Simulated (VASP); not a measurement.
```
Sn
1.0
    10.34093    0.00000    0.00000
     0.00000    4.52540    0.00000
    -1.63311    0.00000    4.88674
Sn
8
Direct
  0.00000 0.50000 0.00000
  0.50000 0.00000 0.00000
  0.00000 0.00000 0.50000
  0.50000 0.50000 0.50000
  0.24727 0.00000 0.24464
  0.74727 0.50000 0.24464
  0.25273 0.50000 0.75536
  0.75273 0.00000 0.75536
```

Space group C2/m; a cell that goes back to a database of computed crystals (as listed there, or changed since), not necessarily the ambient phase; computed pressure about −3 GPa in this cell.

All numbers below come from Kohn-Sham DFT of a periodic cell, PBEsol, VASP PAW PBE potentials, recommended (VASP 6.6.1).

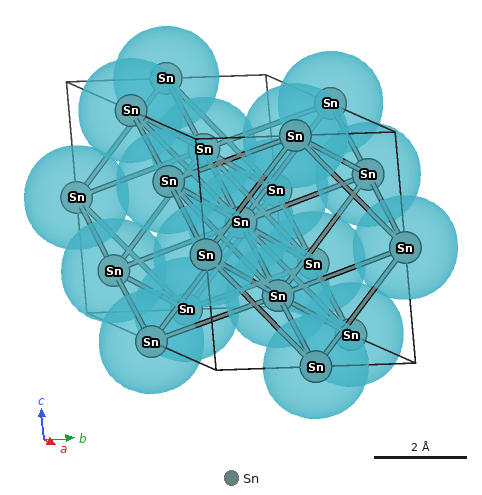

Sn. Isosurface of the valence charge density (pseudo) at 0.3 e/Å³ (cyan), seen slightly off an axis. Sticks mark near contacts.

In a PAW calculation such maps are meaningful between the atoms, not at the nuclei.

> Which contacts does the surface bridge?

At this value the density breaks into separate islands; it holds about 80 % of the electrons treated as valence. It bridges none of the near contacts. It is pinched off along the shortest Sn–Sn (3.23 Å), Sn–Sn (3.35 Å), Sn–Sn (3.39 Å) and Sn–Sn (3.46 Å) contacts. On the grid the lowest density along these lines, outside the cores, is 0.17 e/Å³ (Sn–Sn, 3.23 Å), 0.15 e/Å³ (Sn–Sn, 3.35 Å), 0.14 e/Å³ (Sn–Sn, 3.39 Å) and 0.13 e/Å³ (Sn–Sn, 3.46 Å).

Time and hardware: the PBEsol single point behind this (4 atoms in its input) took 8.4 min of wall time on one MPI rank of Intel Xeon 6975P-C (Granite Rapids). Command: `mpirun -np 1 vasp_std > vasp.out`. The host was shared, so the time is rough.
